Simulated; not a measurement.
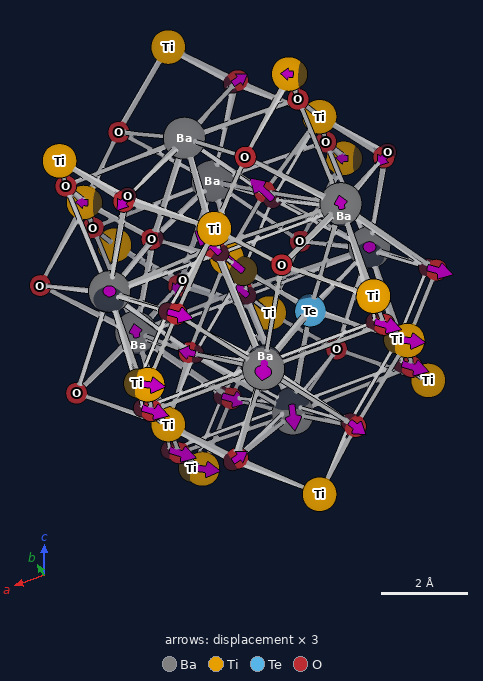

A relaxation of a defect cell of composition Ba₆Ti₆TeO₁₇. The starting structure is drawn faded, the final one solid; purple arrows show the displacements, magnified 3 times.

Style: ball-and-stick. Shown: the atoms within 5.8 Å of the atom that moves most (axes of the conventional cell (2 times the calculation's cell) (origin shifted)), from a free direction. Lengths and directions refer to the drawn axes.

Computed with an electronic-structure code, DFT PBE, scalar-relativistic, plane waves, PAW. Set-up: plane-wave cutoff 420 eV; k-point mesh 2 × 2 × 2; occupations gaussian; smearing width 0.02 eV; mesh shifted by (0.5, 0.5, 0.5); no spin polarisation; atoms relaxed in a fixed cell; force threshold 0.03 eV/Å; at most 40 steps.

Question: Which element moves most?

Answer: Titanium: up to 0.52 Å, against 0.26 Å for oxygen.

Question: What happened in the run?

Answer: The atom that moves furthest is a Ti atom (0.52 Å along [2 0 3]). Largest moves by element: Ti 0.52 Å, O 0.26 Å, Ba 0.23 Å, Te 0.10 Å. The cell doesn't change. Some distances before and after: Ba–Ti 3.508 → 4.107 Å, Te–Ti 1.846 → 2.422 Å, O–Ti 2.269 → 1.850 Å, Ba–O 2.894 → 3.261 Å. Among the angles between lasting bonds that change: O–Ti–O 89.7° → 103.9°, Te–Ti–O 89.7° → 76.6°, Ba–O–Ba 85.9° → 97.9°. Over 8 accepted moves (9 points after the start) the energy falls by 8.438 eV per cell of the calculation. Largest force component: 23 eV/Å at the start, 0.016 eV/Å at the end. The line search rejected the trial step at point 4 of the run, counted from 0.

Limits of the set-up: the periodic images lie only 7.1 Å apart, so the values are limited by the cell's size.

The PBE relaxation behind this (30 atoms in its input) took 60 s of wall time on 8 threads of Arm Neoverse V1, with a peak memory of 1.3 GiB. The command was `dft run input.yaml --threads 8 --pin off --max-ram 16384MiB --backend cpu --events-out ev --progress --plain --runs-dir out`. The host was shared, so the time is rough. The program was a development build.
